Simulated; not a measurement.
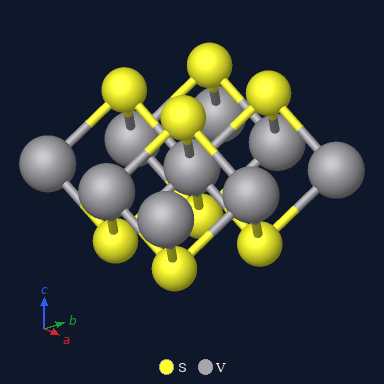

System: VS₂ (a slab or sheet, periodic in two directions). The picture shows the slab (repeated in the plane, vacuum cut away).

Starting cell:
```
CELL_PARAMETERS angstrom
3.14040 0.00000 0.00000
-1.57020 2.71960 0.00000
0.00000 0.00000 31.86700
ATOMIC_POSITIONS crystal
S 0.66667 0.33333 0.45366
V 0.00000 0.00000 0.50000
S 0.33333 0.66667 0.54634
```

Input of one of the runs behind the figure:
```
crystal:
  lattice:
    - [3.1403775497, 0.0, 0.0]
    - [-1.5701887749, 2.7740396702, 0.0]
    - [0.0, 0.0, 31.867021387]
  atoms:
    - { symbol: S, position: [0.6666666667, 0.3333333333, 0.4536635944] }
    - { symbol: V, position: [0.0, 0.0, 0.5] }
    - { symbol: S, position: [0.3333333333, 0.6666666667, 0.5463364056] }
  periodic: [true, true, false]
basis:
  ecutwfc: 420
kpoints:
  mp_grid: { grid: [15, 15, 1] }
  band_path:
    path:
      - [0, 0, 0]
      - [0.5, 0, 0]
      - [0.3333333333333, 0.3333333333333, 0]
      - [0, 0, 0]
    npoints: 8
hamiltonian:
  xc: pbe
  dispersion: d3bj
scf:
  occupations: { method: gaussian, width: 0.1 }
output:
  forces: true
  stress: true
  eigenvalues: true
  write_density: true
  write_potential: true
  elf: true
  volumetric_format: npy
relax:
  adjacent_minimum: "off"
  f_tol: 0.01
  max_steps: 40
```

Command:
```bash
dft run input.yaml --threads 2 --pin off --max-ram 6144MiB --backend cpu --events-out ev --progress --plain --runs-dir out
```

Computed with an electronic-structure code: a free-standing sheet under strain in its plane, atoms relaxed at each strain, energy counts from the given unstrained cell, the sheet is isolated along c, plane waves with PAW datasets, Γ-centred k mesh. Level: PBE with D3(BJ), no spin polarisation.

wave cutoff 420 eV; k mesh 15×15×1; occupations Gaussian; smearing width 0.1 eV; boundary isolated; strain kind along y.

Describe the result: the energy change against strain. The strain takes the values −2, 0, 2, 5 %.

The energy rises on both sides of the starting structure, which is therefore the lowest of these points. The energy change is 10.00 meV/cell at strain −2 % and 59.22 meV/cell at 5 %; the lowest computed point is at strain 0 % (0.00 meV/cell), and no other minimum shows among the points.

| strain (%) | energy change (meV/cell) |
| --- | --- |
| −2 | 10.00 |
| 0 | 0.00 |
| 2 | 10.12 |
| 5 | 59.22 |

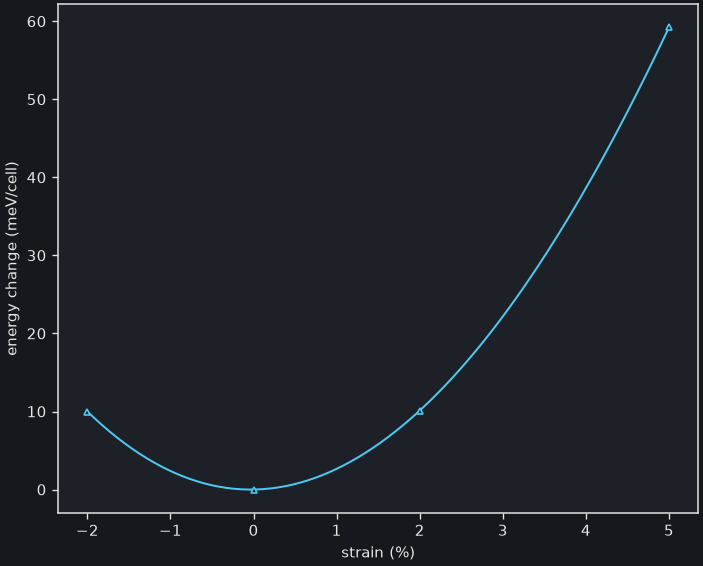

Note: no spin polarisation, a magnetic state may lie lower; xc potential rough in thin density.

Wall-clock times with 3 atoms in the input: PBE+D3(BJ) cell relaxation, 23 s; PBE+D3(BJ) relaxation (3 runs), 28 to 39 s each. They ran on 2 threads (processor not recorded). The times give a sense of scale, and aren't a controlled comparison. The program was a development build.
